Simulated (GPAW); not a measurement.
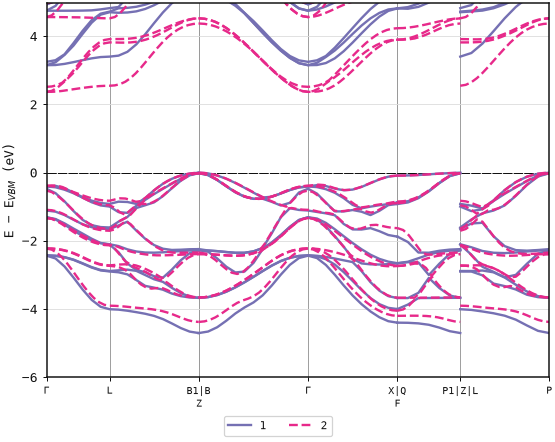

Band structures of BaTiO₃, space group R3m (No. 160), 5 atoms in the primitive cell (a = 5.655 Å, c = 6.955 Å (hexagonal axes)), by two methods on the same cell. Each is counted from its own valence-band top.

### Which curve is which? The methods: PBEsol+U (6 eV), PBEsol.

1 is PBEsol+U (6 eV); 2 is PBEsol. PBEsol+U (6 eV) gives a gap of 3.15 eV along the path and PBEsol gives a gap of 2.37 eV along the path.

Settings. PBEsol+U (6 eV): Ti d U = 6 eV, PAW data sets generated in the run's folder for this functional, no spin polarisation, no spin-orbit coupling, 5×5×5 k mesh, 800 eV cutoff, Fermi-Dirac smearing of 0.05 eV (GPAW 26.7.0). PBEsol: PAW data sets generated in the run's folder for this functional, no spin polarisation, no spin-orbit coupling, 5×5×5 k mesh, 800 eV cutoff, Fermi-Dirac smearing of 0.05 eV (GPAW 26.7.0).

In reduced coordinates of the cell that was run, L is (0.5, 0, 0), B1 is (0.5, 0.497, −0.497), B is (0.503, 0.5, 0.497), Z is (0.5, 0.5, 0.5), X is (0.499, 0, −0.499), Q is (0.501, 0.499, 0), F is (0.5, 0.5, 0), P1 is (0.501, 0.501, 0.497) and P is (0.503, 0.499, 0.499). The cell is at 0 GPa in PBEsol and 4 GPa in PBEsol+U (6 eV). LDA, GGA and most meta-GGA functionals understate gaps.

Wall time of the runs with 5 atoms in the input: PBEsol+U band structure, 2.3 min on one thread of Arm Neoverse V2; PBEsol band structure, 3.7 min on one thread of Arm Neoverse V1. This isn't a like-for-like benchmark. The hosts were shared with other jobs, which can slow a run.
